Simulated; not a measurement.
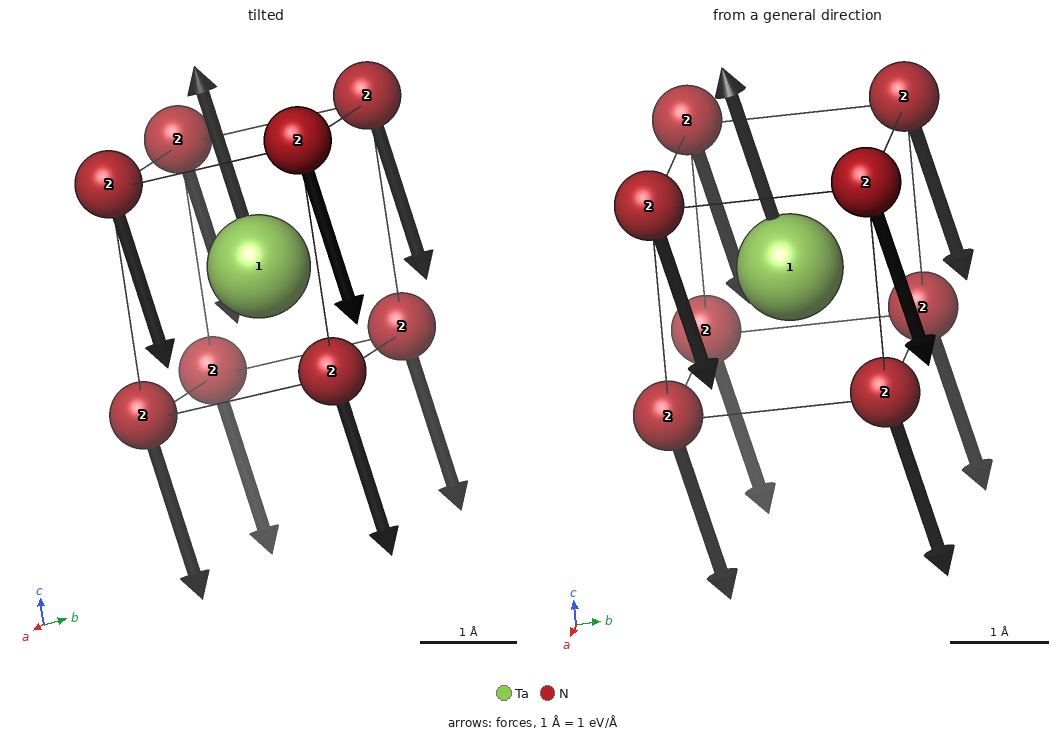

Structure drawing (spheres-only), viewed slightly off an axis and from a general direction. Lines trace the edges of the cell (the run's own, in a reduced setting). The arrows are the computed forces on the atoms.

System: TaN. Electronic-structure method: unnamed code, DFT PBEsol, scalar-relativistic, plane waves, PAW. Parameters: a 420 eV plane-wave basis, k-points about 0.17 Å⁻¹ apart, Gaussian smearing of 0.1 eV, no spin polarisation.

### Are the atoms in equilibrium?

No. The atoms still feel forces of up to about 1.7 eV/Å, far above a usual threshold of 0.01 to 0.03 eV/Å.

### Where does the largest force act?

Ta1 and N2, about 1.7 eV/Å.

The structure was taken from a structure as deposited in the Crystallography Open Database. The cell was then strained or its atoms displaced on purpose. The program was used for an electronic-structure calculation on it.

The PBEsol single point behind this (2 atoms in its input) took 12 s of wall time on one thread (processor not recorded). Launch command: `dft run input.yaml --threads 1 --pin off --max-ram 1331MiB --backend cpu --events-out ev --progress --plain --runs-dir out`. The program was a development build.
